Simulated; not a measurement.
System: KNiF₃, space group Pm-3m (No. 221), 5 atoms in the cell, KNiF3 type.

```yaml
crystal:
  lattice:
    - [4.00000, 0.00000, 0.00000]
    - [0.00000, 4.00000, 0.00000]
    - [0.00000, 0.00000, 4.00000]
  atoms:
    - { symbol: K, position: [0.00000, 0.00000, 0.00000] }
    - { symbol: Ni, position: [0.50000, 0.50000, 0.50000] }
    - { symbol: F, position: [0.50000, 0.50000, 0.00000] }
    - { symbol: F, position: [0.00000, 0.50000, 0.50000] }
    - { symbol: F, position: [0.50000, 0.00000, 0.50000] }
```

DFT r2SCAN+U, scalar-relativistic, plane waves, PAW, Ueff = 2 eV on Ni d, spin-polarised, 5×5×5 k mesh.

How will the Ni d shell be filled?

Counting eigenvalues over 0.6 as filled, Ni has 8 filled d states (d⁸), 5 up and 3 down; the eigenvalues sum to 8.1. The small eigenvalues come from mixing with neighbours' orbitals.

Start of the run: random orbitals: harmonics, high filling. Such runs often end in metastable states, so this need not be the lowest one. The occupations of the open shells lower the symmetry of the state. The cell is at 6 GPa in this functional.

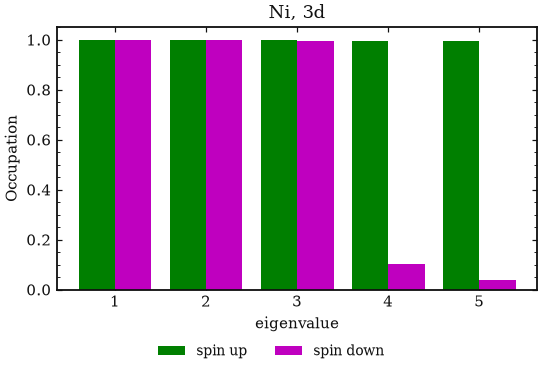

Eigenvalues of the local occupation matrix of the d shell (Löwdin-orthogonalised atomic projectors).

The run behind this (5 atoms in its input) took 9.2 s (wall time) on 4 threads of Arm Neoverse V1, with a peak memory of 0.55 GiB. Launch command: `dft run input.yaml --threads 4 --pin off --max-ram 6144MiB --backend cpu --events-out ev --progress --plain --runs-dir out`. The host was shared, so the time is rough. The program was a development build.
